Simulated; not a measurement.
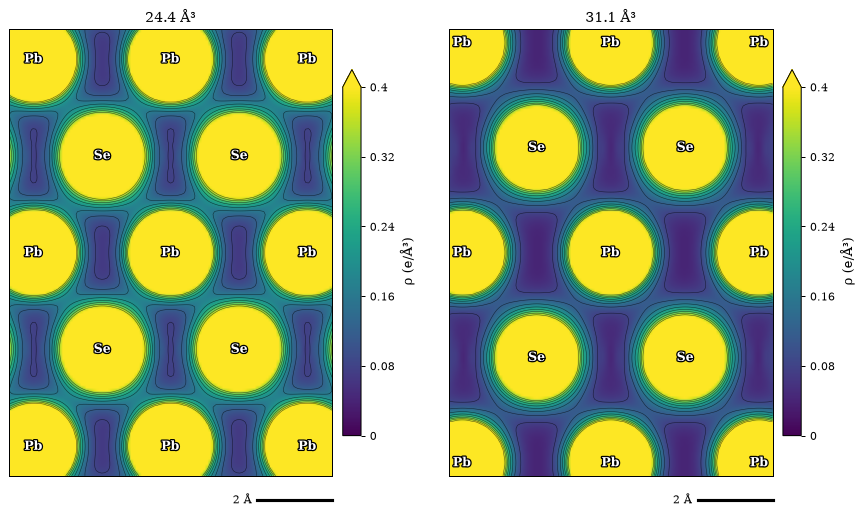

PbSe. The valence charge density (pseudo) of cells scaled evenly to different volumes (given per atom above each panel), on the (110) plane of each (indices in the axes of the cell below), at one length scale and on one colour scale.

A structure from a database of computed crystals, not necessarily the ambient phase.

Method: DFT r2SCAN, scalar-relativistic, plane waves, PAW.

Core electrons are frozen (PAW), and the valence fields are smoothed inside the atomic spheres.

The largest cell:

```xyz
2
Lattice="3.9614 0.0000 0.0000 0.0000 3.9614 0.0000 0.0000 0.0000 3.9614" Properties=species:S:1:pos:R:3 pbc="T T T"
Pb    0.0000    0.0000    0.0000
Se    1.9807    1.9807    1.9807
```

| volume (Å³/atom) | Pb–Se contact in the plane (Å) | ρ at its midpoint (e/Å³) | pressure (GPa) | 
| --- | --- | --- | --- |
| 24.36 | 3.163 | 0.180 | 5.9 | 
| 25.90 | 3.228 | ? | ? | 
| 31.08 | 3.431 | 0.116 | −5.9 | 

Question: What values belong in the row with question marks?

Answer: Over the known rows ln ρ falls by 1.64 per Å of Pb–Se distance (the line through the two), which gives 0.162 e/Å³ at 3.228 Å; the calculation gives 0.161 e/Å³. For the pressure, a straight line in volume between the neighbouring rows gives 3.2 GPa; the calculation gives 1.8, lower because pressure rises ever faster on compression.

Time and hardware: 3 timed runs behind this (r2SCAN single point; inputs of 2 atoms) took 29 to 30 s of wall time each, on one thread (processor not recorded). Launch command: `dft run input.yaml --threads 1 --pin off --max-ram 2560MiB --backend cpu --events-out ev --progress --plain --runs-dir out`. The program was a development build.
